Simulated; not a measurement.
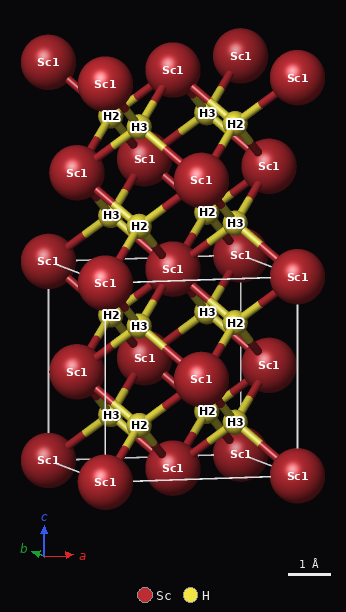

This is a symmetric starting cell of ScH₂. Style: ball-and-stick. Shown: the conventional cell (4 times the calculation's cell), repeated 1 × 1 × 2 with one cell outlined, slightly off an axis. Lengths and directions refer to the drawn axes.

Method: DFT PBE, scalar-relativistic, plane waves, PAW. Set-up: plane-wave cutoff 420 eV; k-point mesh 16 × 16 × 16; occupations gaussian; smearing width 0.1 eV; no spin polarisation.

The variant: All lengths are scaled by −3.1 % (volume −9.0 %), the atoms keeping their fractional coordinates. No relaxation follows. The starting cell wasn't computed here and needn't be at equilibrium, so pressure and forces aren't due to the change alone.

The input:
```yaml
crystal:
  lattice:
    - [0.0, 2.3173931884, 2.3173931884]
    - [2.3173931884, 0.0, 2.3173931884]
    - [2.3173931884, 2.3173931884, 0.0]
  atoms:
    - { symbol: Sc, position: [0.0, 0.0, 0.0] }
    - { symbol: H, position: [0.25, 0.25, 0.25] }
    - { symbol: H, position: [0.75, 0.75, 0.75] }
basis:
  ecutwfc: 420
kpoints:
  mp_grid: { grid: [16, 16, 16] }
hamiltonian:
  xc: pbe
scf:
  occupations: { method: gaussian, width: 0.1 }
output:
  forces: true
  stress: true
  eigenvalues: true
```

> What does the calculation give for the changed structure?

Among the bonded contacts that change: H–Sc 2.071 → 2.007 Å. The space group stays Fm-3m (No. 225). The pressure is 10.2 GPa (not all of it need come from the change, since the unchanged cell can be under pressure at this level too). All forces vanish by symmetry.

The changed structure in the same view:

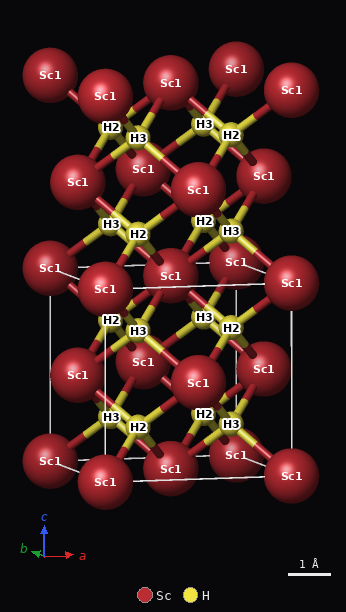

Timing: the PBE single point behind this (3 atoms in its input) took 3.6 s (wall time) on one thread (processor not recorded). The program was a development build.
